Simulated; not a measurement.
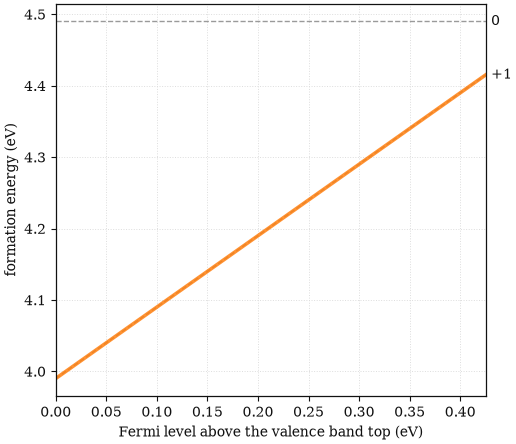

The plot gives the computed formation energy of each charge state against the Fermi level for substitution (removed Ga, added C) in GaAs. The thick line follows the lowest charge state; the axis spans the host's computed gap.

Cell as given: a = 4.001 Å, b = 4.001 Å, c = 4.001 Å, α = 60.00°, β = 60.00°, γ = 60.00°; 2 atoms.

How it was computed, with an electronic-structure code: charge states of a point defect in a periodic supercell, each relaxed, energies over the elements' standard states with the Fermi level at the host's valence band top, point-charge and potential alignment terms added, no band filling term, levels over that top; plane waves with PAW datasets; energies extrapolated to zero smearing. Level: PBEsol, allowed.

```tsv
setting	value
host atoms in supercell	32
wave cutoff	420 eV
k mesh	3×3×3
occupations	Gaussian
smearing width	0.02 eV
k shift	(0, 0, 0) (mesh steps)
start displacement	0.06 Å
defect kind	substitution
removed element	Ga
added element	C
defect place	(0, 0, 0) (fraction of the host cell vector)
host gap	0.425 eV
static dielectric xx yy zz	(16.2, 16.2, 16.2)
```

Question: At which Fermi levels does the stable charge change?

Answer: Of the charges run, +1 is the lowest at every Fermi level in the gap, so no transition level between them lies inside it.

Question: Which charge is stable in p-type, intrinsic and n-type conditions?

Answer: Of the charges run, the lowest is +1 at the valence band top, +1 at mid-gap and +1 at the conduction band bottom, 0.42 eV higher.

Note: the gap is small or closes, and spin-orbit coupling could change it; charged cell in a neutralising background; coarse k mesh; narrow smearing for a metal; potential alignment in doubt; random start near the defect, other minima possible; small supercell; starting moments lost.

Wall time of the runs with 32 atoms in the input: PBEsol single point, 39 s; PBEsol relaxation (2 runs), 8.6 to 27 min each. They ran on 4 threads of Intel Xeon at 2.7 GHz. Launch command: `dft run input.yaml --threads 4 --pin off --max-ram 8192MiB --backend cpu --events-out ev --progress --plain --runs-dir out`. Each time covers all that its run computed. The machines were shared with other jobs. The program was a development build.
